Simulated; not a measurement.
System: SnO, space group Pmn2_1 (No. 31).

Starting cell:
```xyz
4
Lattice="3.3550 0.0000 0.0000 0.0000 5.6741 0.0000 0.0000 0.0000 4.2220" Properties=species:S:1:pos:R:3 pbc="T T T"
Sn    0.0000    1.3159    2.1665
Sn    1.6775    4.3582    0.0555
O     0.0000    5.0570    3.1110
O     1.6775    0.6171    1.0000
```

Calculation: all atoms of one element of a crystal moved along a line, all else fixed, by plane-wave density functional theory with PAW datasets, free energies less that of the undisturbed cell; scalar-relativistic. Level: r2SCAN, no spin polarisation.

wave cutoff 350 eV; k mesh 4×4×4; occupations Gaussian; smearing width 0.05 eV; k shift (0, 0, 0) (mesh steps); start as given; moved element Sn; direction (0.7071, 0.7071, 0) (Cartesian unit vector).

The points at displacement −0.075, −0.025, 0.05 and 0.1 follow from computed ones by symmetry.

Predict the energy change and force along the direction (sum over moved atoms) against displacement. The displacement takes the values −0.1000, −0.0750, −0.0500, −0.0250, 0.0000, 0.0125, 0.0250, 0.0375, 0.0500, 0.0625, 0.0750, 0.0875, 0.1000 Å.

The energy rises on both sides of the starting structure, which is therefore the lowest of these points. The energy change is 0.0707 eV/cell at displacement −0.1000 Å and 0.0707 eV/cell at 0.1000 Å; the lowest computed point is at displacement 0.0000 Å (0.0000 eV/cell). The force along the direction (sum over moved atoms) falls from 1.42 eV/Å at displacement −0.1000 Å to −1.42 eV/Å at 0.1000 Å, and changes sign near 0.000 Å. The harmonic force constant k (E = k x²/2 near the start) is 14.1 eV/Å².

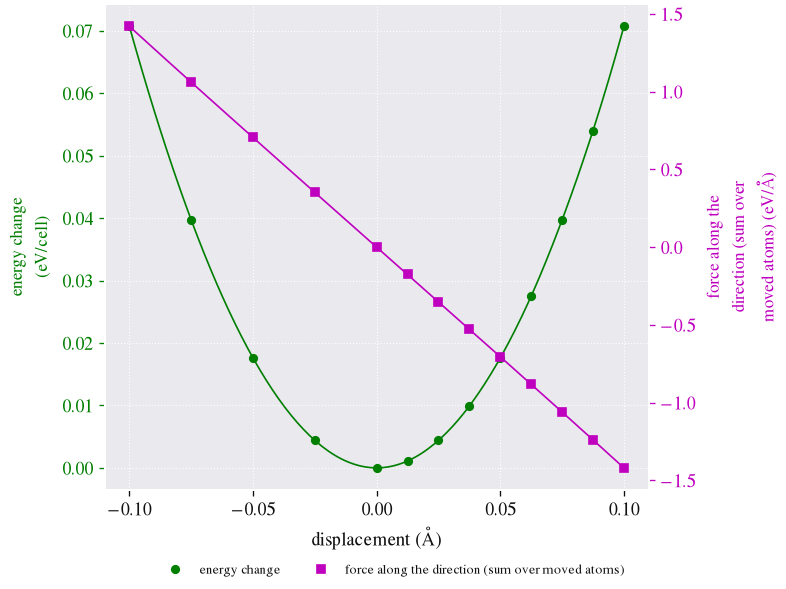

Limits of the calculation: coarse k mesh; cutoff under the advised one; reference crystal is not relaxed.

Timing: 9 of the runs behind this (r2SCAN single point; inputs of 4 atoms) needed 13 to 16 s of wall time each (median 15 s), on one thread of AMD EPYC (Zen 3). Launch command: `dft run input.yaml --threads 1 --pin off --max-ram 2560MiB --backend cpu --events-out ev --progress --plain --runs-dir out`. The hosts were shared, and the program was a development build.
